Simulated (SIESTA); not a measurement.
**Energy of CaSe along an even scaling of the cell**

System: CaSe (F-43m, 2 atoms in the cell).
Method: Kohn-Sham DFT of a periodic cell, PBE, PseudoDojo 0.4 standard, converted to PSML, no spin polarisation (SIESTA 5.4.2).

The 7 runs differ only in the geometry, by an even scaling of the cell at fixed fractional positions. The structure derives from a Materials Project entry.

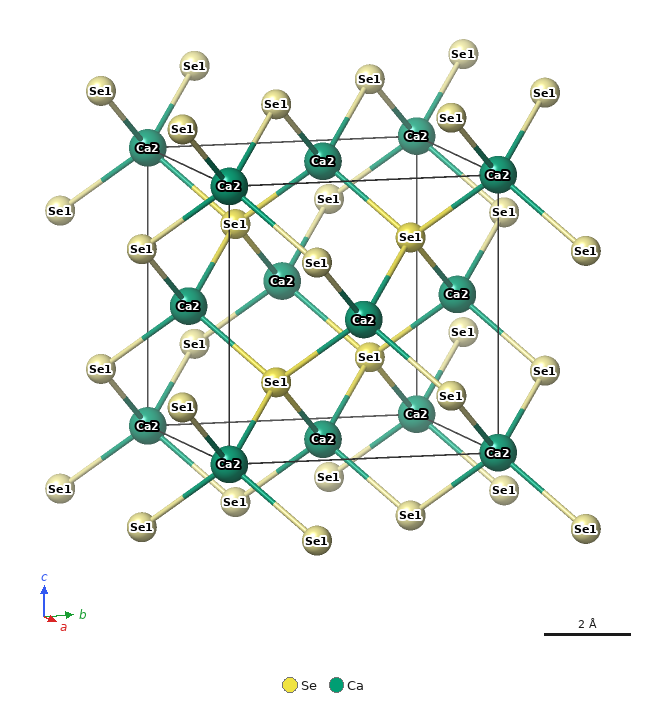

Figure 1. The structure of run 4 (ball-and-stick view of the cell 4 times as large as that of the calculation, set on its symmetry axes, seen slightly off an axis; neighbours outside the cell are drawn fainter; atoms are numbered from 1 in the order of the input).

**Input of run 4**
```
SystemName                      CaSe
SystemLabel                     CaSe
NumberOfSpecies                 2
NumberOfAtoms                   2
%block ChemicalSpeciesLabel
  1  34 Se
  2  20 Ca
%endblock ChemicalSpeciesLabel
%include structure.fdf

%block kgrid.MonkhorstPack
    7   0   0  0.0
    0   7   0  0.0
    0   0   7  0.0
%endblock kgrid.MonkhorstPack
XC.Functional                   GGA
XC.Authors                      PBE
PAO.BasisSize                   DZP
PAO.EnergyShift                 0.002 Ry
Mesh.Cutoff                     800 Ry
OccupationFunction              FD
ElectronicTemperature           0.05 eV
MaxSCFIterations                120
SCF.MustConverge                false
SCF.Mixer.Method                Pulay
SCF.Mixer.Weight                0.25
SCF.Mixer.History               8
SCF.DM.Tolerance                5.0e-05
SCF.H.Tolerance                 1.0e-03 eV
WriteForces                     true
Charge.Mulliken                 end
%block PAO.Basis
  Ca 5
  n=3 0 1
    3.662
  n=4 0 2
    9.500 0.000
  n=3 1 1
    4.240
  n=4 1 1
    9.500
  n=3 2 1
    7.000
%endblock PAO.Basis
```

**File structure.fdf of run 4**
```
LatticeConstant                 1.0 Ang
%block LatticeVectors
     0.0000000000     3.3000000000     3.3000000000
     3.3000000000     0.0000000000     3.3000000000
     3.3000000000     3.3000000000     0.0000000000
%endblock LatticeVectors
AtomicCoordinatesFormat         Fractional
%block AtomicCoordinatesAndAtomicSpecies
     0.2500000000     0.2500000000     0.2500000000  1  Se
     0.0000000000     0.0000000000     0.0000000000  2  Ca
%endblock AtomicCoordinatesAndAtomicSpecies
```

Command:
```bash
siesta < CaSe.fdf > CaSe.out 2>&1
```

Run 6 differs from it as follows:
```diff
-     0.0000000000     3.3000000000     3.3000000000
-     3.3000000000     0.0000000000     3.3000000000
-     3.3000000000     3.3000000000     0.0000000000
+     0.0000000000     3.3434260326     3.3434260326
+     3.3434260326     0.0000000000     3.3434260326
+     3.3434260326     3.3434260326     0.0000000000
```

**Results, with one run withheld**

```tsv
run	volume per atom (Å³)	free energy per atom, from the lowest run given (meV)	pressure (GPa)	gap on the mesh (eV)
1	33.781	14.20	2.26	3.42
2	34.500	5.93	1.44	3.36
3	35.218	1.78	0.72	3.29
4	35.937	0.00	0.08	3.23
5	36.656	1.00	−0.52	3.17
6	37.374	?	?	?
7	38.093	10.41	−1.53	3.05
```

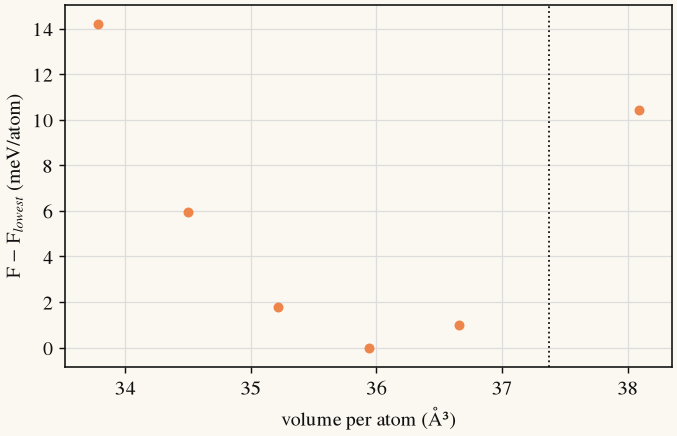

Figure 2. Free energy per atom of the runs given; the dotted line marks run 6.

What should run 6 give?

A cubic polynomial in V^(−2/3) (the Birch–Murnaghan form), fitted to the 6 runs given, misses them by at most 0.23 meV per atom. With x = V^(−2/3) − 0.09232 Å⁻², it reads F = 0.26861 + 1038.7 x + 9.0329e+05 x² + 1.9061e+06 x³ (meV per atom). At run 6 it gives 4.65 meV per atom, and the run itself gives 4.57. The slope of the fit gives a pressure −dF/dV of −1.04 GPa there, and the run prints −1.06 GPa. The fit has its minimum at 35.986 Å³ per atom, where V d²F/dV² gives 30 GPa: the bulk modulus at this level, since symmetry fixes the shape and the positions. The gap on the mesh goes, without turning, from 3.42 eV in run 1 to 3.05 eV in run 7; run 6 has 3.11 eV. These are gaps of this functional on this mesh, which can miss the band edges; they aren't the measured gap.

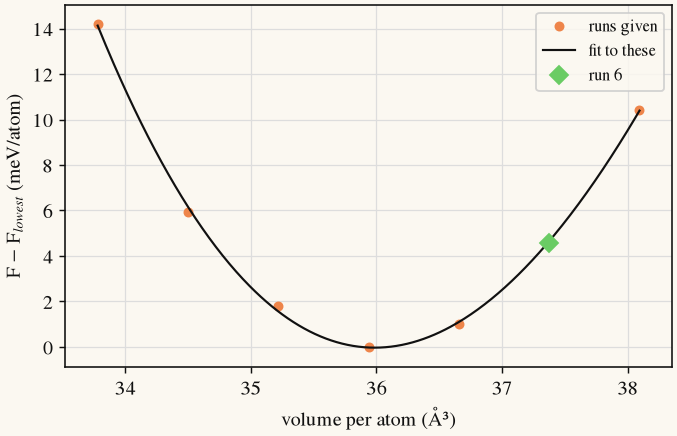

Figure 3. The fit and the withheld run.

**Some lines of the output (run 6)**
```
[...]
outcell: Cell volume (Ang**3)        :     74.7490
stepf: Fermi-Dirac step function
siesta: Etot    =     -4354.961054
siesta: FreeEng =     -4354.961054
        iscf     Eharris(eV)        E_KS(eV)     FreeEng(eV)     dDmax    Ef(eV) dHmax(eV)
siesta: E_KS(eV) =            -4355.3618
siesta: E_KS - E_eggbox =     -4355.3618
siesta: Etot    =     -4355.361774
siesta: FreeEng =     -4355.361774
siesta:         Fermi =      -5.507747
siesta: Cell volume =         74.748960 Ang**3
    Orbital volume contribution        =           2.720152 eV
```

Notes: Points of doubt noted for this run: mulliken charges of long orbitals. With a small basis of atomic orbitals these values can differ much from converged plane-wave results.

Cost: 7 timed runs behind this (PBE single point; inputs of 2 atoms) took 29 to 41 s of wall time each (median 36 s), on one thread of Intel Xeon Platinum 8488C (Sapphire Rapids). The hosts were shared with other jobs, which can slow a run.
